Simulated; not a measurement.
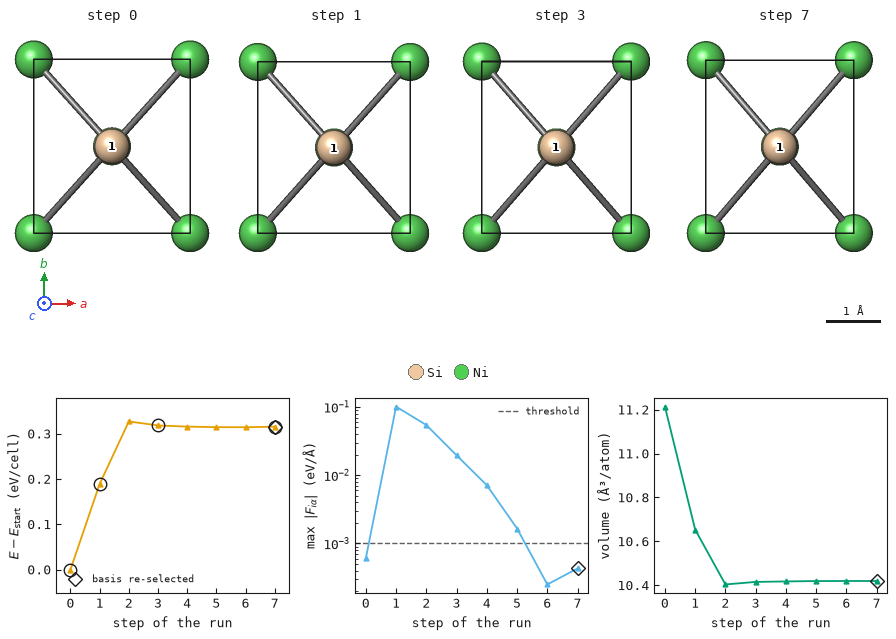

Frames of a relaxation of solid SiNi (set up in Pmmn), marked on the history of the run. A ball-and-stick model of the cell of the calculation, seen along the c axis.

Case: relaxed at 25 GPa.

Level of theory: DFT PBE, scalar-relativistic, plane waves, PAW.

Input
```yaml
crystal:
  lattice:
    - [2.9385103467, 0.0, 0.0]
    - [0.0, 3.264568163, 0.0]
    - [0.0, 0.0, 4.675872239]
  atoms:
    - { symbol: Si, position: [0.5, 0.5, 0.8441084403] }
    - { symbol: Si, position: [0.0, 0.0, 0.1558915597] }
    - { symbol: Ni, position: [0.5, 0.5, 0.3434778267] }
    - { symbol: Ni, position: [0.0, 0.0, 0.6565221733] }
basis:
  ecutwfc: 420
kpoints:
  mp_grid: { grid: [14, 12, 10] }
hamiltonian:
  xc: pbe
scf:
  occupations: { method: fermi_dirac, width: 0.15 }
output:
  forces: true
  stress: true
  eigenvalues: true
relax:
  adjacent_minimum: "off"
  f_tol: 0.001
  max_steps: 60
  cell: { stress_tol: 0.02, p_target: 25.0 }
```

Launched with:
```bash
dft run input.yaml --threads 2 --pin off --max-ram 7168MiB --backend cpu --events-out ev --progress --plain --runs-dir out
```

### Describe the path.

Over 6 accepted moves (7 points after the start) the energy rises by 0.315 eV per cell of the calculation. With the target pressure of 25 GPa, the enthalpy E + pV changes by −0.180 eV per cell of the calculation. The largest force component goes from 0.00061 to 0.00043 eV/Å. Pressure: 8.01 GPa at the start and 25.01 GPa at the end. At 1 point the geometry stayed and the basis and grid were re-selected for the new cell (energy shift of 1.1 meV per cell of the calculation at most each time). The largest moves relative to the cell, 0.010 Å, are those of Ni3 and Ni4. Ni3 goes along +c. By element the largest moves are Ni 0.010 Å, Si 0.006 Å. The volume changes by −7.1 %, with a 2.939 → 2.782 Å (−5.3 %), b 3.265 → 3.251 Å (−0.4 %), c 4.676 → 4.609 Å (−1.4 %). Among the contacts that change: Si1–Si2 2.636 → 2.570 Å, Si1–Ni4 2.365 → 2.313 Å, Si1–Ni3 2.341 → 2.304 Å. Among the angles between lasting bonds that change: Si2–Ni3–Si2 76.8° → 73.9°. The space group stays Pmmn (No. 59). Energy changes below include the shifts from bases selected anew. From step 0 to 1: volume −5.0 %, energy +0.189 eV per cell of the calculation. From step 1 to 3: volume −2.2 %, energy +0.129 eV per cell of the calculation. From step 3 to 7: energy −2.8 meV per cell of the calculation.

| step | E − E(0), meV/atom | largest force component, eV/Å | pressure, GPa | volume, Å³/atom | note |
| --- | --- | --- | --- | --- | --- |
| 0 | 0.00 | 0.0006 | 8.01 | 11.214 |  |
| 1 | 47.30 | 0.1010 | 19.49 | 10.654 |  |
| 2 | 81.76 | 0.0543 | 25.77 | 10.404 |  |
| 3 | 79.56 | 0.0196 | 25.40 | 10.415 |  |
| 4 | 78.92 | 0.0071 | 24.99 | 10.418 |  |
| 5 | 78.62 | 0.0017 | 25.00 | 10.419 |  |
| 6 | 78.58 | 0.0003 | 25.00 | 10.420 |  |
| 7 | 78.86 | 0.0004 | 25.01 | 10.420 | same geometry, new basis |

Limits of the set-up: an element that often carries a moment was run without spin polarisation.

Run time: the PBE cell relaxation behind this (4 atoms in its input) took 91 s of wall time on 2 threads of Arm Neoverse V1, with a peak memory of 0.59 GiB. The host was shared with other jobs. The program was a development build.
